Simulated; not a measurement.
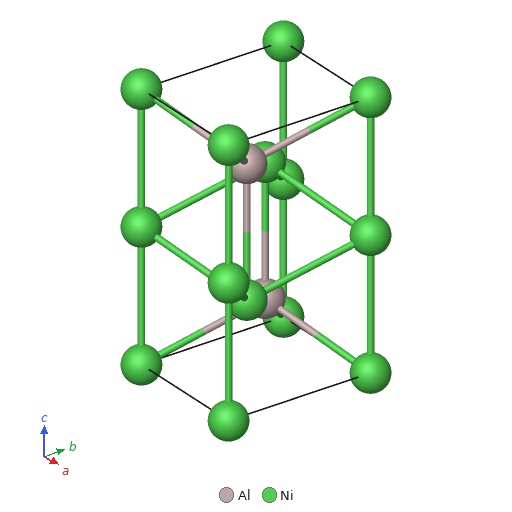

System: AlNi₂, space group P-3m1 (No. 164). The picture shows the cell.

The given structure:
```yaml
crystal:
  lattice:
    - [3.97490, 0.00000, 0.00000]
    - [-1.98745, 3.44236, 0.00000]
    - [0.00000, 0.00000, 4.90604]
  atoms:
    - { symbol: Al, position: [0.33333, 0.66667, 0.19258] }
    - { symbol: Al, position: [0.66667, 0.33333, 0.80742] }
    - { symbol: Ni, position: [0.33333, 0.66667, 0.68754] }
    - { symbol: Ni, position: [0.66667, 0.33333, 0.31246] }
    - { symbol: Ni, position: [0.00000, 0.00000, 0.50000] }
    - { symbol: Ni, position: [0.00000, 0.00000, 0.00000] }
```

Method: one atom of a crystal moved along a line, all else fixed, by plane-wave density functional theory with PAW datasets, free energies less that of the undisturbed cell; scalar-relativistic. Level: PBEsol, no spin polarisation.

wave cutoff 420 eV; k mesh 12×12×10; occupations Gaussian; smearing width 0.15 eV; k shift (0, 0, 0) (mesh steps); start relaxed; moved atom 6; direction (0, 1, 0) (Cartesian unit vector).

Predict the energy change and force along the direction (sum over moved atoms) against displacement. The displacement takes the values −0.2000, −0.0667, 0.0000, 0.1333 Å.

The energy rises on both sides of the starting structure, which is therefore the lowest of these points. The energy change is 0.1357 eV/cell at displacement −0.2000 Å and 0.0590 eV/cell at 0.1333 Å; the lowest computed point is at displacement 0.0000 Å (0.0000 eV/cell), and no other minimum shows among the points. The force along the direction (sum over moved atoms) falls from 1.41 eV/Å at displacement −0.2000 Å to −0.90 eV/Å at 0.1333 Å, and changes sign near 0.00 Å.

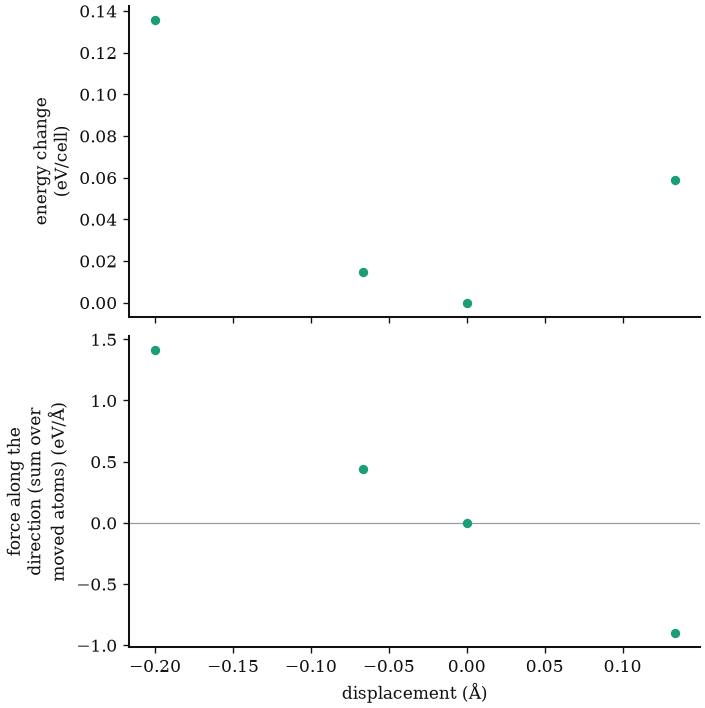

Limits of the calculation: no spin polarisation, a magnetic state may lie lower.

Cost: 4 of the runs behind this (PBEsol single point; inputs of 6 atoms) took 23 to 99 s of wall time each, on one thread of Arm Neoverse V2. Launch command: `dft run input.yaml --threads 1 --pin off --max-ram 2560MiB --backend cpu --events-out ev --progress --plain --runs-dir out`. The hosts were shared with other jobs. The program was a development build.
